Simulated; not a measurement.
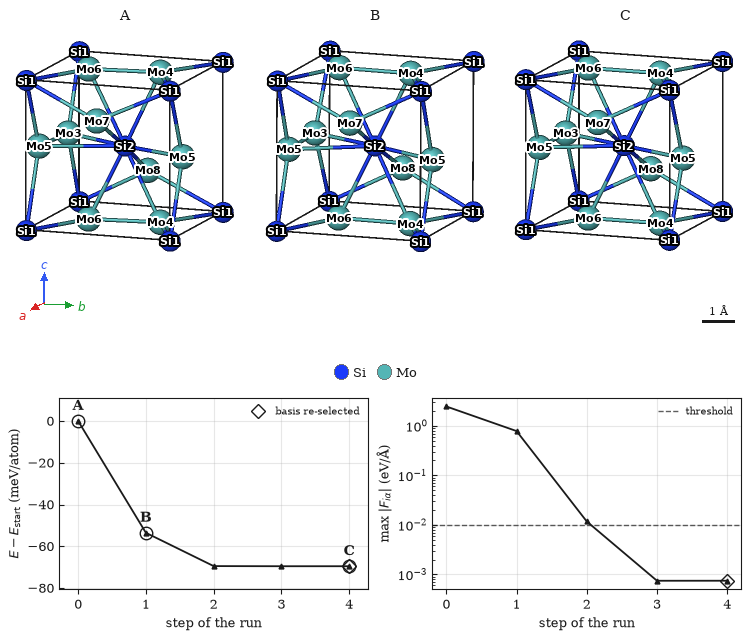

Frames of a relaxation of crystalline SiMo3 (set up in P1), marked on the history of the run. A ball-and-stick model of the cell of the calculation, seen slightly off an axis.

Case: all atoms moved at random, sigma 0.05 Å for each component; relaxed back.

Method: DFT PBE, scalar-relativistic, plane waves, PAW.

Input
```yaml
crystal:
  lattice:
    - [4.9064535175, 0.0, 0.0]
    - [0.0, 4.9064535175, 0.0]
    - [0.0, 0.0, 4.9064535175]
  atoms:
    - { symbol: Si, position: [-0.0073072821, 0.0014913784, -0.006854286] }
    - { symbol: Si, position: [0.4945119232, 0.5039746141, 0.4959473927] }
    - { symbol: Mo, position: [0.2356232164, 0.0115963015, 0.4980660339] }
    - { symbol: Mo, position: [0.49083903, 0.7483906725, 0.0049244094] }
    - { symbol: Mo, position: [0.7677487684, 0.003946096, 0.5130663166] }
    - { symbol: Mo, position: [0.5102927992, 0.2555501366, -0.004300899] }
    - { symbol: Mo, position: [-0.0150593789, 0.4872555321, 0.7566048624] }
    - { symbol: Mo, position: [0.0233509239, 0.4877952687, 0.2425461699] }
basis:
  ecutwfc: 420
kpoints:
  mp_grid: { grid: [8, 8, 8] }
hamiltonian:
  xc: pbe
scf:
  occupations: { method: gaussian, width: 0.15 }
output:
  forces: true
  stress: true
  eigenvalues: true
relax:
  adjacent_minimum: "off"
  f_tol: 0.01
  max_steps: 80
  cell: { stress_tol: 0.1 }
```

Command:
```bash
dft run input.yaml --threads 2 --pin off --max-ram 5120MiB --backend cpu --events-out ev --progress --plain --runs-dir out
```

Describe the path.

Answer. The atom that moves furthest is Mo8 (0.13 Å roughly along [−3 2 1]). Largest moves by element: Mo 0.13 Å, Si 0.05 Å. The lattice vectors keep their values. Among the contacts that change: Mo6–Mo7 2.845 → 3.005 Å, Mo3–Mo5 2.612 → 2.453 Å, Mo3–Mo5 (another image) 2.297 → 2.453 Å, Mo3–Mo8 2.849 → 3.005 Å. Among the angles between lasting bonds that change: Mo8–Mo7–Mo8 171.2° → 180.0°, Si2–Mo8–Mo7 122.8° → 116.6°, Si2–Mo7–Mo8 122.5° → 116.6°. The space group (tolerance 0.01 Å) goes from P1 (No. 1) to Pm-3n (No. 223). After 3 accepted moves (4 points after the start) the energy has fallen by 69.6 meV per atom. The largest force component goes from 2.5 to 0.00075 eV/Å. The pressure goes from 2.58 to 0.02 GPa. At 1 point the geometry stayed and the basis and grid were re-selected for the new cell (energy shift of less than 0.05 meV per atom at most each time). Energy changes below include the shifts from bases selected anew. From step 0 to 1: Mo8 moves most (0.20 Å), volume −0.4 %, energy −53.5 meV per atom. From step 1 to 4: Mo8 moves most (0.06 Å), volume +0.4 %, energy −16.0 meV per atom.

```tsv
step	E − E(0), meV/atom	largest force component, eV/Å	pressure, GPa	volume, Å³/atom	note
0	0.00	2.4659	2.58	14.764	
1	-53.54	0.7854	1.47	14.710	
2	-69.49	0.0117	-0.23	14.779	
3	-69.56	0.0007	0.02	14.765	
4	-69.56	0.0007	0.02	14.765	same geometry, new basis
```

The PBE cell relaxation behind this (8 atoms in its input) took 4.4 min on 2 threads of Intel Xeon Platinum 8488C (Sapphire Rapids), with a peak memory of 1.4 GiB. The host was shared with other jobs. The program was a development build.
